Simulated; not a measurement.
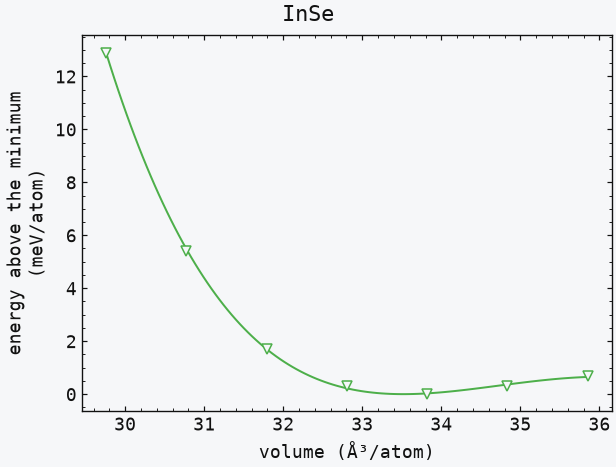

The figure shows the energy above the minimum against volume for InSe, space group P6_3/mmc (No. 194).

Starting cell:
```xyz
8
Lattice="4.0863 0.0000 0.0000 -2.0431 3.5388 0.0000 0.0000 0.0000 18.7098" Properties=species:S:1:pos:R:3 pbc="T T T"
In    0.0000    2.3592    3.2657
In    2.0431    1.1796   12.6206
In    0.0000    2.3592    6.0892
In    2.0431    1.1796   15.4441
Se    0.0000    2.3592   11.3481
Se    2.0431    1.1796    1.9932
Se    0.0000    2.3592   16.7166
Se    2.0431    1.1796    7.3617
```

Calculation: third-order Birch-Murnaghan fit to density functional energies at scaled volumes of the given relaxed cell, shape and atoms relaxed at each volume (as far as symmetry leaves them free); energies count from the fitted minimum; plane waves with PAW datasets, Γ-centred k mesh. Level: PBE, no spin polarisation.

- wave cutoff: 420 eV
- k mesh: 12×12×2
- occupations: Gaussian
- smearing width: 0.02 eV

From this curve and the settings, what does the calculation give for the pressure and gap on the k mesh at the same points?

The pressure falls from 1.58 GPa at volume 29.761 Å³/atom to −0.08 GPa at 35.849 Å³/atom. The gap on the k mesh stays open and runs from 0.398 eV at volume 29.761 Å³/atom to 1.016 eV at 35.849 Å³/atom.

```json
{"volume (Å³/atom)": "29.761", "pressure (GPa)": "1.58", "gap on the k mesh (eV)": "0.398"}
{"volume (Å³/atom)": "30.776", "pressure (GPa)": "0.84", "gap on the k mesh (eV)": "0.436"}
{"volume (Å³/atom)": "31.790", "pressure (GPa)": "0.38", "gap on the k mesh (eV)": "0.538"}
{"volume (Å³/atom)": "32.805", "pressure (GPa)": "0.13", "gap on the k mesh (eV)": "0.678"}
{"volume (Å³/atom)": "33.819", "pressure (GPa)": "0.03", "gap on the k mesh (eV)": "0.796"}
{"volume (Å³/atom)": "34.834", "pressure (GPa)": "-0.07", "gap on the k mesh (eV)": "0.914"}
{"volume (Å³/atom)": "35.849", "pressure (GPa)": "-0.08", "gap on the k mesh (eV)": "1.016"}
```

Caveats: a crossing between the sampled k points may be missed; pressure derivative unusual.

Wall times with 8 atoms in the input, where recorded: PBE cell relaxation, 69 s; PBE fixed-volume relaxation (6 runs), 2.9 to 4.5 min each. They ran on one thread of Intel Xeon Platinum 8375C (Ice Lake). Launch command: `dft run input.yaml --threads 1 --pin off --max-ram 2560MiB --backend cpu --events-out ev --progress --plain --runs-dir out`. This isn't a like-for-like benchmark. The hosts were shared, so the times are rough. The program was a development build.
